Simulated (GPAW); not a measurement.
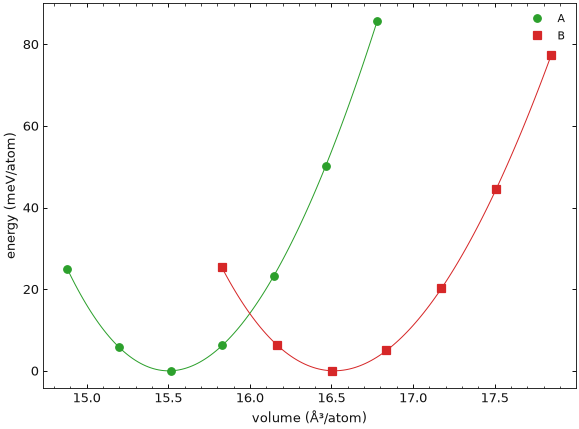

The figure compares two calculations of the energy against volume, each curve from its own zero. The first is for MoW, space group Cmmm (No. 65).

The cell holds 2 atoms.

Computed with GPAW 26.7.0: PAW DFT in plane waves, on a grid or in atomic orbitals, no spin polarisation; energies at scaled volumes of the given cell, shape and fractions fixed, counted from the fit's minimum, third-order Birch-Murnaghan fit. Level: PBEsol.

| setting | value |
| --- | --- |
| k mesh | 10×10×6 |
| occupations | Fermi–Dirac |
| smearing width | 0.05 eV |
| potentials | PAW data sets made by gpaw setup for the functional |
| wave cutoff | 600 eV |
| program settings | basis pw |

In the second, Mo is replaced by Ta on all its sites, which gives TaW in the same structure.

**Which of A and B is the second calculation, and what did the change do?**

B. The equilibrium volume rises from 15.50 to 16.52 Å³/atom (+6.6 %) and the bulk modulus falls from 299 to 264 GPa (−12 %).

For both, limits of the calculation: the atomic fractions, and in a volume scan the shape, are frozen while scaling, which makes layered, chain and framework solids too stiff.

V0 and the bulk modulus come from third-order Birch–Murnaghan fits.

Time and hardware: of two timed runs behind this (PBEsol equation of state; inputs of 2 atoms), the shorter took 5.8 min of wall time and the longer 8.3 min, on one thread of Arm Neoverse V1 or Arm Neoverse V2. The hosts were shared, so the times are rough.
